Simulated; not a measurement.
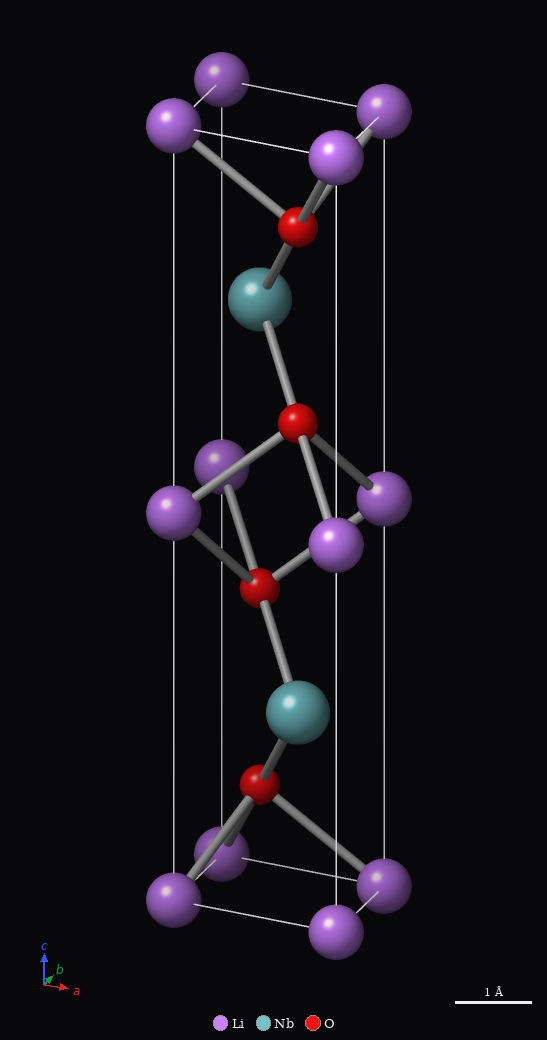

Figure: ball-and-stick view slightly off an axis. Atoms at the boundary of the simulation cell (the box) are drawn once for each face, edge or corner they touch.

```yaml
crystal:
  lattice:
    - [2.90335, 0.00000, 0.00000]
    - [-1.45168, 2.51438, 0.00000]
    - [0.00000, 0.00000, 10.43531]
  atoms:
    - { symbol: Li, position: [0.00000, 0.00000, 0.00000] }
    - { symbol: Li, position: [0.00000, 0.00000, 0.50000] }
    - { symbol: Nb, position: [0.33333, 0.66667, 0.75000] }
    - { symbol: Nb, position: [0.66667, 0.33333, 0.25000] }
    - { symbol: O, position: [0.33333, 0.66667, 0.12318] }
    - { symbol: O, position: [0.66667, 0.33333, 0.62318] }
    - { symbol: O, position: [0.33333, 0.66667, 0.37682] }
    - { symbol: O, position: [0.66667, 0.33333, 0.87682] }
```

Run with an electronic-structure code, DFT r2SCAN, scalar-relativistic, plane waves, PAW and these settings: a cutoff energy of 500 eV, a 12×12×4 mesh of k-points, Gaussian smearing of 0.02 eV, no spin polarisation.

State the Bader charges by element.

Answer. Li +0.91 e; Nb +1.79 e; O -1.35 e.

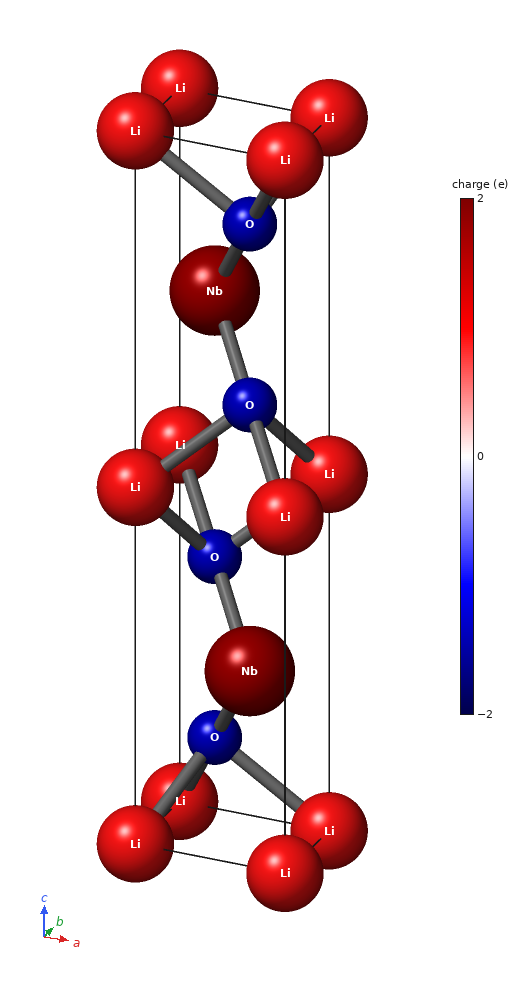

The atoms coloured by those charges.

Its origin is a structure as deposited in the Crystallography Open Database. Earlier steps of the study, as a rule a relaxation of our own, may have changed the cell and positions, so they can lie some per cent off the listed ones. It was run through an electronic-structure code as a DFT input.

Time and hardware: the r2SCAN single point behind this (8 atoms in its input) took 53 s (wall time) on 2 threads of Arm Neoverse V2, with a peak memory of 0.74 GiB. Command: `dft run input.yaml --threads 2 --pin off --max-ram 5120MiB --backend cpu --events-out ev --progress --plain --runs-dir out`. The host was shared, and the program was a development build.
